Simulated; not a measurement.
# Ti₂O: what the fields show

```
Ti O
1.0
     2.95295    0.00000    0.00000
    -1.47648    2.55733    0.00000
     0.00000    0.00000    4.72373
Ti O
2 1
Direct
  0.66667 0.33333 0.26267
  0.33333 0.66667 0.73733
  0.00000 0.00000 0.00000
```

Space group P-3m1; computed without spin polarisation.

Level of theory: DFT PBEsol, scalar-relativistic, plane waves, PAW.

The density is the valence pseudo-density of a PAW calculation; it isn't the true density close to the nuclei.

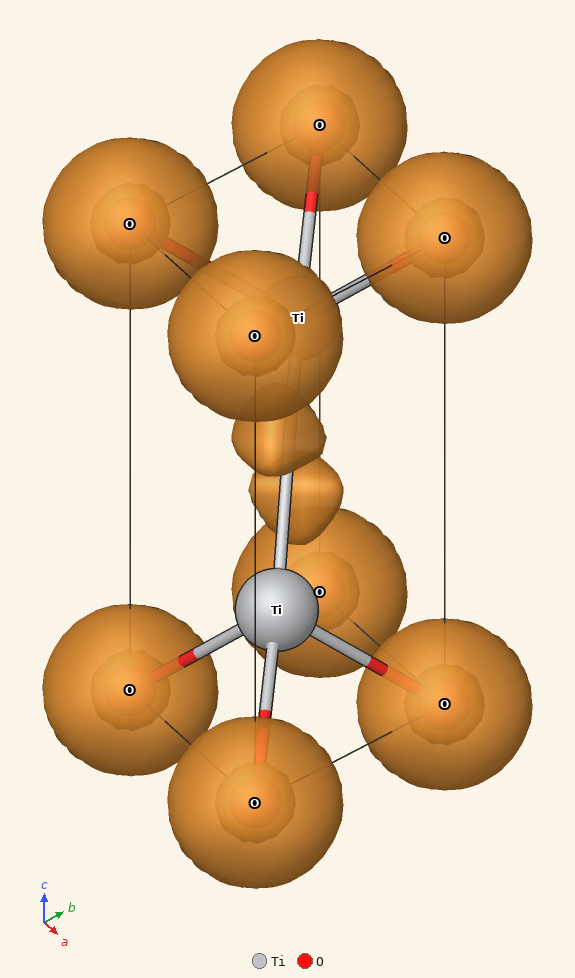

Figure 1. Isosurface of the electron localisation function at 0.7 (orange), seen at an oblique angle. Only the valence region is drawn (cores and ρ < 0.01 e/Å³ removed). Sticks mark near contacts.

Identify the bonds, lone pairs and shells in this picture.

The ELF exceeds this value in one region wrapped around O (its valence shell) and two pockets between the atoms, centred on no nucleus (multi-centre or interstitial), counted in one cell of 3 atoms. Regions shared between cells count once. Profiles from the grid: Ti–O (2.11 Å): the ELF peaks at about 0.80 in the valence shell of O, 0.6 Å from its nucleus, and is about 0.10 at the midpoint: no localised pair shows between them. Ti–Ti (2.82 Å): the ELF is about 0.30 at the midpoint; no localised pair shows between them.

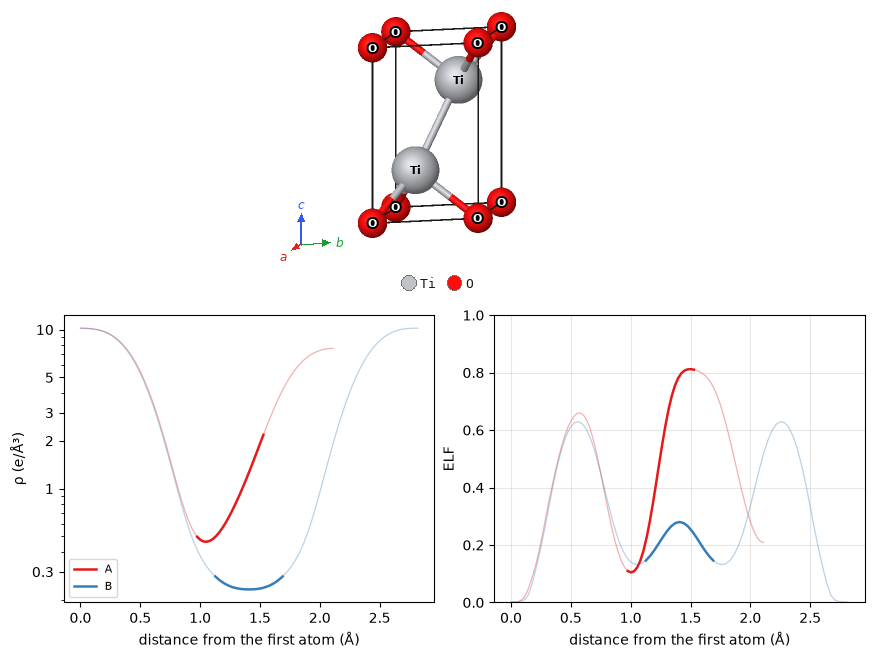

Figure 2. Valence electron density and electron localisation function along straight lines between neighbouring atoms. Thin, pale parts lie inside the atomic spheres. The structure is drawn too.

Which curve belongs to which contact (Ti–O and Ti–Ti)? The first atom named is at distance zero.

Curve A: Ti–O (2.11 Å): ρ is about 0.46 e/Å³ halfway; the ELF peaks at about 0.80 in the valence shell of O, 0.6 Å from its nucleus, and is about 0.10 at the midpoint; no localised pair shows between them. Curve B: Ti–Ti (2.82 Å): the density is about 0.23 e/Å³ at the midpoint; the ELF is about 0.30 at the midpoint (no localised pair shows between them).

Does the calculation give a band gap?

It has no gap at the Fermi level in this calculation; for some compounds with open d or f shells that is a failure of the functional, or of the magnetic order tried, and not a property.

Timing: a run of the PBEsol cell relaxation behind this (3 atoms in its input) took 80 s (wall time) on one thread of Arm Neoverse V2, with a peak memory of 0.48 GiB. Command: `dft run input.yaml --threads 1 --pin off --max-ram 2560MiB --backend cpu --events-out ev --progress --plain --runs-dir out`. The host was shared with other jobs. The program was a development build.
